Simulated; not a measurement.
**Mending a single-point calculation on AlAs**

System: AlAs (4 atoms in the cell).
Method of run 1: DFT, PBE, plane waves, PAW.

The structure derives from a Materials Project entry. Text and figures count atoms from 1; the logs count them from 0 in places.

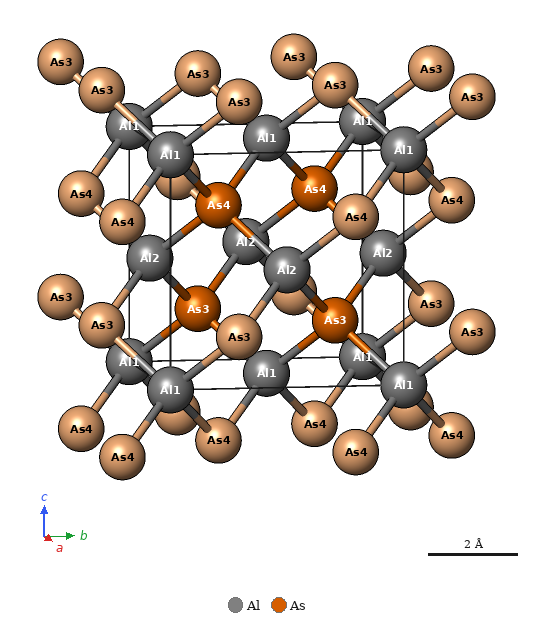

The structure as given in the input (ball-and-stick view of the cell 2 times as large as that of the calculation, set on its symmetry axes, seen slightly off an axis; neighbours outside the cell are drawn fainter; atoms are numbered from 1 in the order of the input).

**Input, run 1**
```yaml
crystal:
  lattice:
    - [2.6921187898, 2.6921187898, 0.0]
    - [-2.6921187898, 2.6921187898, 0.0]
    - [0.0, 0.0, 5.3842375797]
  atoms:
    - { symbol: Al, position: [0.0, 0.0, 0.0] }
    - { symbol: Al, position: [0.5, 0.5, 0.5] }
    - { symbol: As, position: [0.5, 0.0, 0.25] }
    - { symbol: As, position: [0.0, 0.5, 0.75] }
basis:
  ecutwfc: 420
kpoints:
  mp_grid: { grid: [8, 8, 6] }
hamiltonian:
  xc: pbe
scf:
  occupations: { method: gaussian, width: 0.02 }
  NELM: 0.3
  max_iter: 80
output:
  forces: true
  eigenvalues: true
  stress: true
```

Launched with:
```bash
dft run input.yaml --threads 1 --pin off --max-ram 2560MiB --backend cpu --events-out ev --progress --plain --runs-dir out
```

Hardware: 1 thread of Arm Neoverse V2, 24 GiB of memory available, shared host.

**Output (run 1)**
```
Error: YAML parse error: error: line 19 column 3: unknown field `NELM`, expected one of max_iter, algorithm, n_extra_bands, self_checks, convergence, lower_state_search, omitted_lower_state_checks, lower_solution_reach, mixing, occupations, eigensolver, initial_density, exx
  --> <input>:19:3
   |
17 | scf:
18 |   occupations: { method: gaussian, width: 0.02 }
19 |   NELM: 0.3
   |   ^ unknown field `NELM`, expected one of max_iter, algorithm, n_extra_bands, self_checks, convergence, lower_state_search, omitted_lower_state_checks, lower_solution_reach, mixing, occupations, eigensolver, initial_density, exx
20 |   max_iter: 80
21 | output:
   |
```

Question: What should be changed in this input?

Answer: The input was spoiled on purpose: a keyword of another program (`scf.NELM`). The program refused the input: “YAML parse error: error: line 19 column 3: unknown field `NELM`, expected one of max_iter, algorithm, n_extra_bands, self_checks, convergence, lower_state_search, omitted_lower_state_checks, lower_solution_reach, mixing, occupations, eigensolver, initial_density, exx --> <input>:19:3 | 17 | scf: 18 | occupations: { …”

A run of the same system that converges differs from this input as follows (lines with − go, lines with + come):
```diff
-  NELM: 0.3
-  max_iter: 80
```

**Output, shortened to warnings, some set-up lines, iterations and results (run 2)**
```
Basis set: ecut = 420 eV, 1489 PW (Γ), exchange–correlation on 54×54×72 points (8 copies of the dense FFT grid, shifted against one another)
Symmetry: 16 space group operations
k-points: 60 of 384 (time reversal used)
Initial density: superposition of atomic densities (neutral atoms: chi_scale 0, normalization atom), corrected by the library's trained network
[...]
SCF iter   1: F=—  HF=-10788.447574 eV  |F-HF|=—  |Δ(HF+E_count)|=         —  Δρ=9.96e-4  dr2=1.19e-3  ethr=1.77e-3  ⟨swp⟩=6.6  Hψ=6575  notcnv=0
SCF iter   2: F=—  HF=-10788.446754 eV  |F-HF|=—  |Δ(HF+E_count)|=   8.20e-4  Δρ=5.57e-4  dr2=3.56e-4  ethr=3.30e-6  ⟨swp⟩=2.1  Hψ=2157  notcnv=0
SCF iter   3: F=—  HF=-10788.446784 eV  |F-HF|=—  |Δ(HF+E_count)|=   3.01e-5  Δρ=1.12e-4  dr2=1.13e-5  ethr=9.90e-7  ⟨swp⟩=2.9  Hψ=2401  notcnv=0
SCF iter   4: F=—  HF=-10788.446771 eV  |F-HF|=—  |Δ(HF+E_count)|=   1.27e-5  Δρ=5.69e-5  dr2=4.28e-6  ethr=3.15e-8  ⟨swp⟩=2.0  Hψ=2400  notcnv=0
SCF iter   5: F=—  HF=-10788.446772 eV  |F-HF|=—  |Δ(HF+E_count)|=   9.81e-7  Δρ=2.90e-5  dr2=1.13e-6  ethr=1.19e-8  ⟨swp⟩=2.9  Hψ=2498  notcnv=0
SCF iter   6: F=-10788.446773 eV  HF=-10788.446773 eV  |F-HF|=2.97e-8  |Δ(HF+E_count)|=   5.21e-7  Δρ=7.00e-6  dr2=5.58e-8  ethr=2.78e-10  ⟨swp⟩=2.9  Hψ=5225  notcnv=0
SCF 1 converged in 6 iterations: F = -10788.446773 eV  dr2 = 5.58e-8
SCF converged after 6 iterations
Free energy (F): -10788.446773 eV
Harris-Foulkes:  -10788.446773 eV  (|F-HF|=2.97e-8)
Internal energy: -10788.446773 eV  (E = F + TS)
E sigma→0 (E₀):  -10788.446773 eV
Fermi energy:    8.711440 eV
--- Per-component energies (eV) ---
  E_band       = -475.869062
  E_kinetic    = 263.346633
  E_local      = -3990.057130  (includes V_loc(G=0)·N_el)
  E_nonlocal   = -1318.879501
  E_hartree    = 2168.179570
  E_xc         = -242.607087
  E_vxc        = -222.629227  (∫ρ·V_xc dr)
  E_paw        = -4606.147175  (= ΣΔE_a)
  E_vpaw       = 455.981050  (= ΣTr[D̂ρ^β])
  E_aug_tail   = 0.000010  (compensation charges beyond the density's cutoff)
  E_ewald      = -3062.282093
  E_smearing   = -0.000000  (= −TS)
  E_closure    = 0.000000  (closes the sum)
  Σ components = -10788.446773   (vs F -10788.446773, Δ=0.00e0)
--- Forces (eV/Å), atoms counted from 1 ---
  atom   1  Al     0.00000000    -0.00000000    -0.00000000
  atom   2  Al     0.00000000    -0.00000000    -0.00000000
  atom   3  As    -0.00000000     0.00000000     0.00000000
  atom   4  As    -0.00000000     0.00000000     0.00000000
  max |Σ_I F_I| component: 2.89e-16 eV/Å
--- Stress (GPa, compression-positive) ---
       18.516328      -0.000000      -0.000000
       -0.000000      18.516328       0.000000
       -0.000000       0.000000      18.488937
  P = ⅓ Tr σ = 18.5072 GPa (185.072 kbar)
```

**The two runs side by side**

```tsv
quantity	run 1	run 2
outcome	refused	converged
free energy per atom (eV)	–	−2697.1117
gap on the mesh (eV)	–	1.15
pressure (GPa)	–	18.51
volume per atom (Å³)	–	19.51
largest force (eV/Å)	–	0.000
SCF iterations	–	6
irreducible k-points	–	60
plane waves at Γ	–	1489
```

Notes on run 2: The cell is under a pressure of 18.5 GPa at this level, so it is not at its volume of zero pressure.
